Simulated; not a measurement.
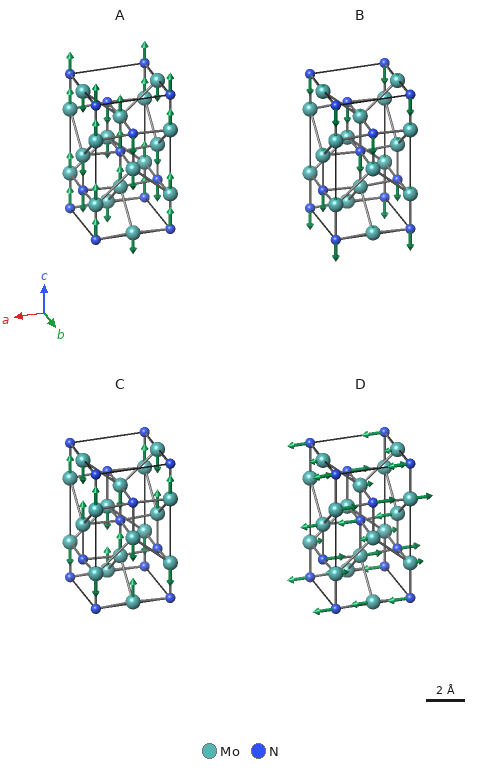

Four optical modes of solid Mo₂N relaxed at 6 GPa at the zone centre, in no order (one member of each degenerate set). The green arrows give the relative displacements of the atoms. A ball-and-stick model of the conventional cell (2 times the calculation's cell), seen from a free direction. Lengths and directions refer to the drawn axes.

The calculation used DFT PBE, scalar-relativistic, plane waves, PAW. (plane-wave cutoff 420 eV; k-point mesh 12 × 12 × 12; occupations fermi dirac; smearing width 0.15 eV; target pressure 6 GPa; no spin polarisation)

The frequencies depend somewhat on the k-mesh and the smearing.

**Rank the modes by frequency, softest first.**

A (42 cm⁻¹), D (175 cm⁻¹), C (221 cm⁻¹), B (626 cm⁻¹). A, B₁g: All motion is along c; atoms of one kind move against one another, with no net shift of any sublattice; the kinetic energy is shared as Mo 91 %, N 9 %. D, E_g: All motion is along a; atoms of one kind move against one another, with no net shift of any sublattice; it mainly bends the Mo–Mo, Mo–N bonds; the kinetic energy is shared as Mo 87 %, N 13 %. C, B₂u: The N atoms stay at rest; all motion is along c; atoms of one kind move against one another, with no net shift of their sublattice; it stretches the shortest Mo–N bonds (2.09 Å). B, A₂u: The N sublattice moves against the Mo sublattice, along c; it stretches the shortest Mo–N bonds (2.09 Å); the kinetic energy is shared as N 93 %, Mo 7 %. The crystal is metallic in this run.

Time and hardware: the PBE phonon run behind this took 5.8 min (wall time) on 2 threads of Arm Neoverse V1, with a peak memory of 2.5 GiB. Launch command: `dft run input.yaml --threads 2 --pin off --max-ram 7168MiB --backend cpu --events-out ev --progress --plain --runs-dir out`. The host was shared with other jobs. The program was a development build.
